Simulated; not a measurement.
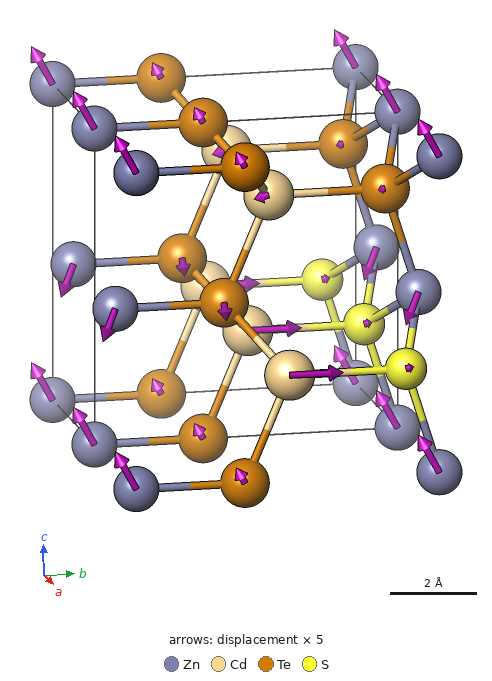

This is a relaxation of a crystal of Zn$_{2}$Cd$_{2}$Te$_{3}$S (set up in Pm). The starting structure is drawn; purple arrows show the displacements (the part carried along by the change of the cell is left out), 5 times their true length.

A ball-and-stick model of the cell of the calculation, repeated 2 × 1 × 1 with one cell outlined, seen slightly off an axis.

Case: 3 of 4 S sites taken by Te, cell and atoms relaxed.

Computed with DFT PBE, scalar-relativistic, plane waves, PAW. (plane-wave cutoff 420 eV; k-point mesh 6 × 4 × 4; occupations gaussian; smearing width 0.02 eV; no spin polarisation; cell and atoms relaxed; force threshold 0.015 eV/Å; at most 60 steps)

**Describe the change and its energy.**

The energy falls by 0.344 eV per cell of the calculation in 4 accepted moves (5 points after the start). Largest force component: 1 eV/Å at the start, 0.014 eV/Å at the end. Pressure: 0.98 GPa at the start and 0.00 GPa at the end. At 1 point the geometry stayed and the basis and grid were re-selected for the new cell (energy shift of less than 0.05 meV per cell of the calculation at most each time). The atom that moves furthest relative to the cell is a Cd atom (0.26 Å along +b). By element the largest moves are Cd 0.26 Å, Zn 0.21 Å, Te 0.09 Å, S 0.04 Å. The drawn cell changes as follows: a 4.384 → 4.381 Å (−0.1 %), b 7.248 → 7.271 Å (+0.3 %), c 7.593 → 7.581 Å (−0.2 %); the volume changes by +0.1 %. Among the contacts that change: S–Zn 2.654 → 2.438 Å, Cd–S 2.781 → 2.568 Å, Te–Zn 2.654 → 2.790 Å, S–Zn 2.654 → 2.548 Å. Bond angles that change, for instance: Te–Cd–Te 105.8° → 97.7°, S–Zn–S 111.3° → 118.5°, Zn–S–Zn 111.3° → 118.5°. The space group stays Pm (No. 6).

Run time: the PBE cell relaxation behind this (8 atoms in its input) took 7.5 min of wall time on one thread of Arm Neoverse V1, with a peak memory of 0.77 GiB. The command was `dft run input.yaml --threads 1 --pin off --max-ram 2560MiB --backend cpu --events-out ev --progress --plain --runs-dir out`. The host was shared with other jobs. The program was a development build.
